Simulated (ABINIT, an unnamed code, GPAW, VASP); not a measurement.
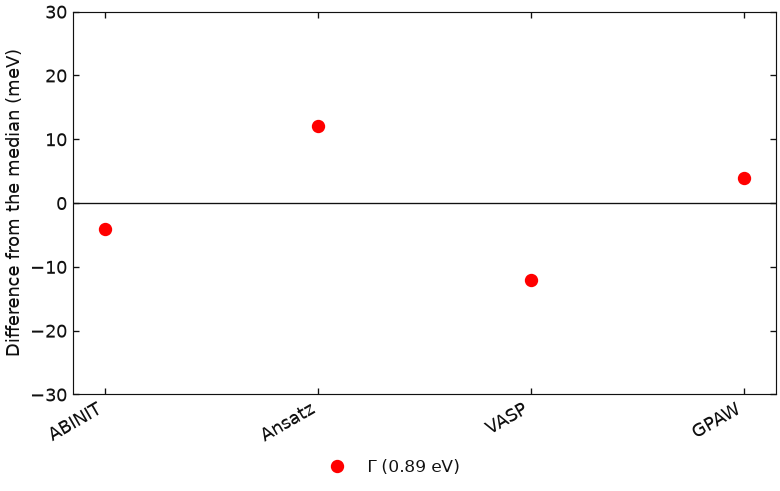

Lowest conduction level at Γ, counted from the valence-band top at Γ, for wurtzite ZnO, space group P6_3mc (No. 186), 4 atoms in the cell; a = 3.249 Å, c = 5.206 Å (hexagonal axes). Four programs ran RPBE (no spin polarisation, no spin-orbit coupling) on the same cell and 9×9×5 k mesh. The plot shows each result less the median of the plane-wave runs, which the legend gives. The cell is at 10 GPa in the unnamed code.

Question: How well do the programs agree?

Answer: The plane-wave programs (unnamed code, ABINIT, VASP and GPAW) agree within 25 meV at this point.

| program | kind | valence electrons | Γ (eV) |
| --- | --- | --- | --- |
| ABINIT | plane waves | 36 | 0.889 |
| unnamed code | plane waves | 36 | 0.905 |
| VASP | plane waves | 36 | 0.881 |
| GPAW | plane waves | 36 | 0.897 |

Settings. JTH PAW PBE v2.0, 626 eV cutoff, Fermi-Dirac smearing of 0.05 eV (ABINIT). Unnamed-code PAW, 420 eV cutoff, Fermi-Dirac smearing of 0.05 eV (unnamed code). VASP PAW PBE potentials, release 64 (Zn, O), 520 eV cutoff, Fermi-Dirac smearing of 0.05 eV (VASP 6.6.1). the program's PAW data sets (release 1.2.1) made for this functional, 800 eV cutoff, Fermi-Dirac smearing of 0.05 eV (GPAW).

LDA, GGA and most meta-GGA functionals understate gaps. The unnamed code, ABINIT and VASP: the PAW data sets were made with another functional.

Time and hardware:

|  | unnamed code | ABINIT | VASP | GPAW |
| --- | --- | --- | --- | --- |
| wall time | 15 s | – | – | – |
| run on | 2 threads | 1 thread | 1 core | 1 thread |
| processor | Intel Xeon at 2.5 GHz (Skylake/Cascade Lake) | Arm Neoverse V2 | Intel Xeon 6975P-C (Granite Rapids) | Arm Neoverse V2 |
| launch command | `dft run input.yaml --threads 2 --pin off --max-ram 5632MiB --backend cpu --events-out ev --progress --plain --runs-dir out` | `abinit run.abi > log 2>&1` | `mpirun -np 1 vasp_std > vasp.out` | `OMP_NUM_THREADS=1 python run.py` |

Each time is that of a single run on a shared host, so it is rough. A time includes anything else that the run computed. The unnamed code was a development build.
